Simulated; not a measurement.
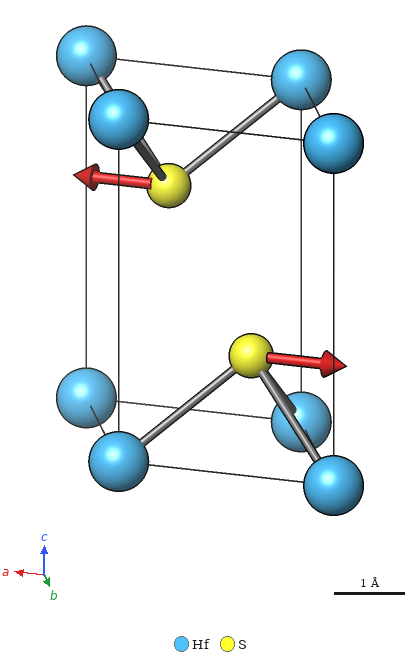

Normal modes of crystalline HfS2 relaxed at 22 GPa, space group P-3m1 (No. 164), at the zone centre. The optical levels lie at 205 (×2), 285 (×2), 370, 420 cm⁻¹. One mode is drawn. The red arrows are the displacements of the atoms (eigenvector over the root of the mass), of arbitrary overall length and sign. A ball-and-stick model of the cell of the calculation, seen from a free direction.

These are results of an electronic-structure code, DFT PBE+D3(BJ), scalar-relativistic, plane waves, PAW, not measurements. Set-up: plane-wave cutoff 420 eV; k-point mesh 12 × 12 × 8; occupations fermi dirac; smearing width 0.15 eV; target pressure 22 GPa; no spin polarisation.

The frequencies depend somewhat on the k-mesh and the smearing.

Which of these frequencies is the drawn mode's?

The level at 285 cm⁻¹. This is the E_g mode (doubly degenerate; one member of the set is drawn), optical level 2 of 4, counted from below, Raman-active by symmetry. The Hf atoms stay at rest; atoms of one kind move against one another, with no net shift of their sublattice.

Time and hardware: the PBE+D3(BJ) phonon run behind this needed 72 s on one thread of AMD EPYC 9R45 (Zen 5), with a peak memory of 1.4 GiB. Command: `dft run input.yaml --threads 1 --pin off --max-ram 3072MiB --backend cpu --events-out ev --progress --plain --runs-dir out`. The host was shared with other jobs. The program was a development build.
